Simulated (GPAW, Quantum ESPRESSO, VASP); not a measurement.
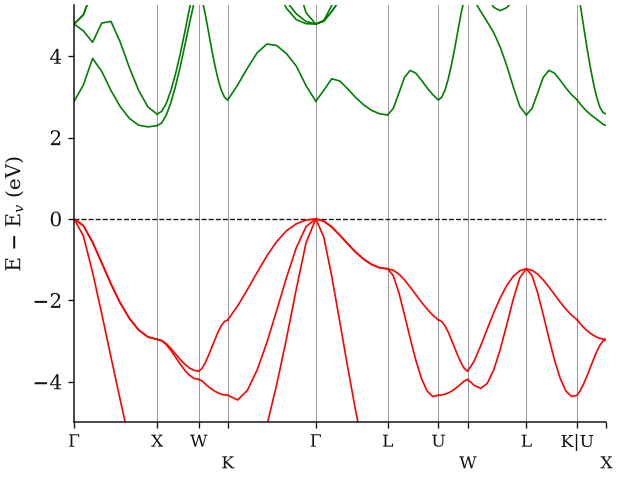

Band structure. Energies are counted from the top of the valence band.

> Which of these calculations gave it?
A. AlB2-type NbB$_{2}$, space group P6/mmm, 3 atoms in the cell (a = 3.086 Å, c = 3.306 Å (hexagonal axes)); PBE
B. CdI2-type MoS$_{2}$, space group P-3m1, 3 atoms in the cell (a = 3.227 Å, c = 6.312 Å (hexagonal axes)); LDA+SOC
C. zincblende GaP, space group F-43m, 2 atoms in the primitive cell (cubic a = 5.435 Å); HSE06

C. The material is gapped. The gap along this path is 2.26 eV and indirect, from the valence-band top at Γ to the conduction-band bottom between Γ and X; the smallest direct gap is 2.89 eV, at Γ. At X the lowest conduction band lies only 0.03 eV higher. Three bands meet at the valence-band top at Γ: it is triply degenerate (spin aside). The direct gaps are 5.41 eV at K, 5.41 eV at U and 3.78 eV at L. A face-centred cubic lattice: the path Γ–X–W–K–Γ–L–U–W–L–K|U–X runs through the special points of its Brillouin zone.

Computed with VASP 6.6.1: HSE06, VASP PAW PBE potentials, release 64 (Ga_d, P), no spin polarisation, no spin-orbit coupling, 6×6×6 k mesh, 520 eV cutoff.

The PAW data sets were made with another functional. The k mesh is thin for exact exchange.

Wall time: PBE band structure in Quantum ESPRESSO (3 atoms), 32 s on one thread of Arm Neoverse V2. Time covers all that its run computed. The hosts were shared with other jobs.
